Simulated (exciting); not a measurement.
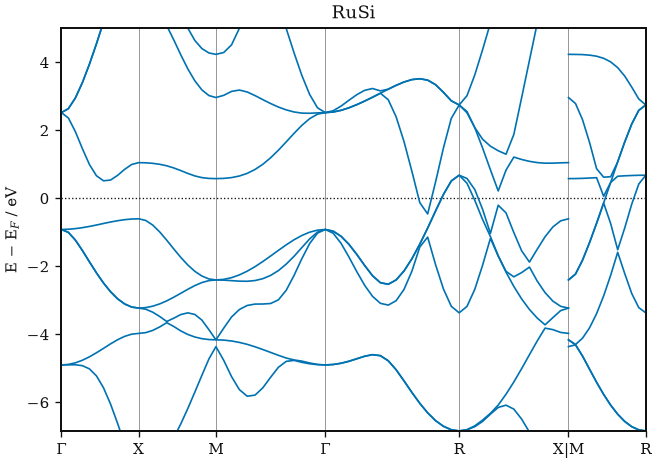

Band structure. Energies are counted from the Fermi level.

What lattice type does the k path imply?

A simple cubic lattice: the path Γ–X–M–Γ–R–X|M–R runs through the special points of its Brillouin zone.

System: CsCl-type RuSi, space group Pm-3m, 2 atoms in the cell.

```cif
data_structure
_symmetry_space_group_name_H-M 'Pm-3m'
_symmetry_Int_Tables_number 221
_cell_length_a 2.9545
_cell_length_b 2.9545
_cell_length_c 2.9545
_cell_angle_alpha 90.000
_cell_angle_beta 90.000
_cell_angle_gamma 90.000
_cell_volume 25.79
loop_
_atom_site_label
_atom_site_type_symbol
_atom_site_symmetry_multiplicity
_atom_site_Wyckoff_symbol
_atom_site_fract_x
_atom_site_fract_y
_atom_site_fract_z
_atom_site_occupancy
Ru1 Ru 1 a 0.00000 0.00000 0.00000 1
Si1 Si 1 b 0.50000 0.50000 0.50000 1
```

Computed with exciting sodium: PBE, all-electron LAPW+lo, shipped species files, valence relativity iora*, no spin polarisation, no spin-orbit coupling, 9×9×9 k mesh, Gaussian smearing of 0.05 eV.

Metal, semiconductor or insulator?

A metal: bands cross the Fermi level along this path.

Which levels at M lie nearest to the Fermi level?

At M the nearest levels lie 2.40 eV below and 0.58 eV above the Fermi level.

The cell comes from a database of computed structures, and whether it is the stable form of this composition wasn't checked. Bands are joined in order of energy, so crossings between the computed points show as kinks or gaps.

Time and hardware: the PBE band structure behind this (2 atoms in its input) needed 48 s of wall time on one thread of Arm Neoverse V1. The command was `OMP_NUM_THREADS=1 exciting_smp`. The host was shared with other jobs.
